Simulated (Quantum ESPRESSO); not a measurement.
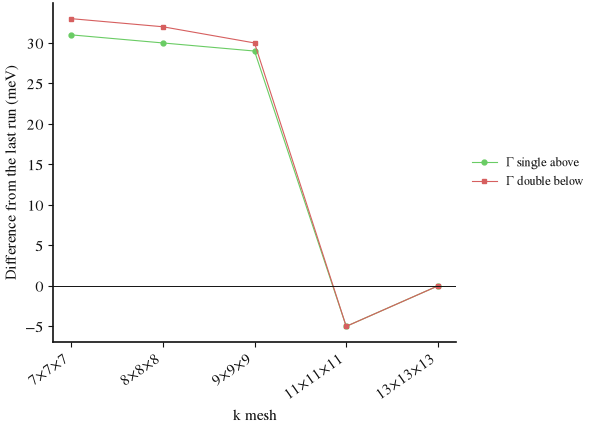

Levels of ThH2, space group I4/mmm, 3 atoms in the primitive cell (a = 4.100 Å, c = 5.030 Å (tetragonal axes)), a metal, as the k mesh is raised at fixed smearing. Each is counted from the Fermi level of its run and named by k point, degeneracy (spin aside) and its side in the last run. Method: PBE, unnamed-code NC SR PBE actinides with PseudoDojo, no spin polarisation, no spin-orbit coupling, 980 eV cutoff, Methfessel-Paxton smearing of 0.14 eV (Quantum ESPRESSO).

> How do these levels converge with the mesh?

They move together: their mean lies up to 32 meV from that of the last run, and each level follows the mean within 1 meV. So it is mostly the Fermi level that moves: it is fixed by counting states on the mesh. The last step, from 11×11×11 to 13×13×13, still moves them by up to 5 meV.

```
  k mesh  Γ single above (eV)  Γ double below (eV)
   7×7×7                0.886               −0.054
   8×8×8                0.885               −0.055
   9×9×9                0.884               −0.057
11×11×11                0.850               −0.092
13×13×13                0.855               −0.087
```

Spin-orbit coupling is left out, which matters for Th.

Timing: 5 timed runs behind this (PBE single point; inputs of 3 atoms) took 21 s to 1.7 min of wall time each (median 36 s), on 2 MPI ranks of Arm Neoverse V1. Launch command: `OMP_NUM_THREADS=1 mpirun -n 2 pw.x -nk 2 -in pw.in > pw.out`. The hosts were shared, so the times are rough. The version of Quantum ESPRESSO was 7.5.
